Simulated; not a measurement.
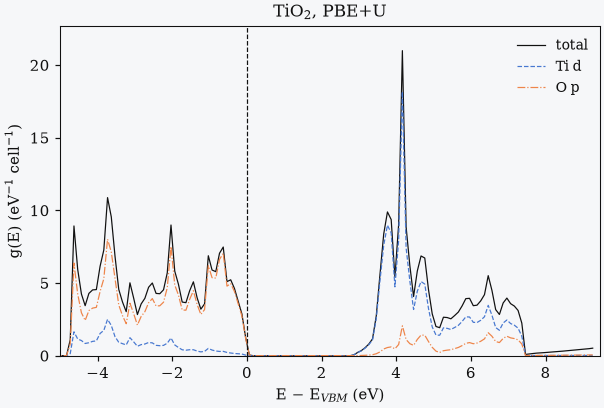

Density of states. Energies are counted from the top of the valence band. The partial curves are projected on Löwdin-orthogonalised atomic shells.

System: anatase TiO$_{2}$, space group I4_1/amd, 6 atoms in the primitive cell.

```
Ti O
1.0
    -1.89210    1.89210    4.75730
     1.89210   -1.89210    4.75730
     1.89210    1.89210   -4.75730
Ti O
2 4
Direct
  0.75000 0.25000 0.50000
  0.00000 0.00000 0.00000
  0.79190 0.79190 0.00000
  0.54190 0.04190 0.50000
  0.95810 0.45810 0.50000
  0.20810 0.20810 0.00000
```

Computed with an electronic-structure code: PBE, Ti d U = 5 eV, built-in PAW, no spin polarisation, no spin-orbit coupling, 10×10×10 k mesh in the self-consistent step, 420 eV cutoff.

Is there a gap at the Fermi level, and how wide?

There is a gap; over the k points computed it is 2.81 eV.

Which states form the band edges?

By projected weight, the top eV of the valence band is O p almost alone; the bottom eV of the conduction band is Ti d almost alone. The gap is of charge-transfer type, from anion p to metal d states.

Where is the centre of the Ti d band?

Over the range shown, the centre of the Ti d weight lies 3.3 eV above the valence-band top, and about 18 % of the shell is filled.

Where is the tallest peak in the window, and which states make it?

The tallest peak in the window is at 4.2 eV; by projected weight it is Ti d (87 %).

The density of states comes from the program's own step for it, whose mesh and broadening can differ from those of the self-consistent step. The cell is at 9 GPa in this functional.

A run of the calculation behind this (6 atoms in its input) took 12 s (wall time) on 2 threads of Intel Xeon 6975P-C (Granite Rapids), with a peak memory of 0.91 GiB. Command: `dft run input.yaml --threads 2 --pin off --max-ram 5632MiB --backend cpu --events-out ev --progress --plain --runs-dir out`. The host was shared, so the time is rough. The program was a development build.
